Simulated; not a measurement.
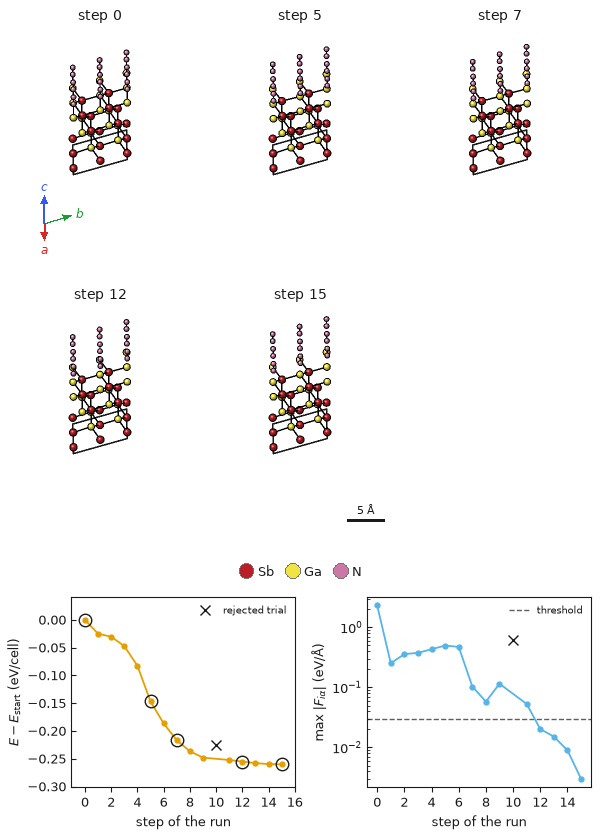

Frames of a constrained relaxation of a slab of composition Ga₃Sb₃N₂ (cut from the F-43m phase), marked on the history of the run. Style: ball-and-stick. Shown: the 2 × 2 repeat of the cell, outlined in the plane, without the vacuum, from a free direction.

Case: N2 put at a top Ga site. The slab is the (1 1 1) face of GaSb with N2 on it. 3 atoms are held fixed.

Method: DFT PBEsol, scalar-relativistic, plane waves, PAW. (plane-wave cutoff 420 eV; k-point mesh 9 × 9 × 1; occupations gaussian; smearing width 0.1 eV; no spin polarisation; dipole correction; atoms relaxed in a fixed cell; force threshold 0.03 eV/Å; at most 70 steps)

Q: What happens along the run?

A: Over 14 accepted moves (15 points after the start) the energy falls by 0.260 eV per cell of the calculation. Largest force component left free by the constraints: 2.3 eV/Å at the start, 0.003 eV/Å at the end. The line search rejected the trial step at point 10 of the run, counted from 0. The largest moves, 1.95 Å, are those of N atoms. Largest moves by element: N 1.95 Å, Ga 0.01 Å. Sb stays in place. The lattice vectors keep their values. Near-neighbour distances that change, for instance: Ga–N 2.140 → 4.099 Å. Near contacts open, among them: Ga–N (2.14 → 4.10 Å). The run took 2.4 min on 2 threads of Intel(R) Xeon(R) 6975P-C (Granite Rapids), with other jobs on the host, peak memory 0.87 GiB. From step 0 to 5: N atoms move most (0.52 Å), energy −0.147 eV per cell of the calculation. From step 5 to 7: N atoms move most (0.39 Å), energy −69.9 meV per cell of the calculation. From step 7 to 12: N atoms move most (0.59 Å), energy −38.3 meV per cell of the calculation. From step 12 to 15: N atoms move most (0.46 Å), energy −5.0 meV per cell of the calculation.

Limits of the set-up: the periodic images lie only 4.3 Å apart, so the values are limited by the cell's size.
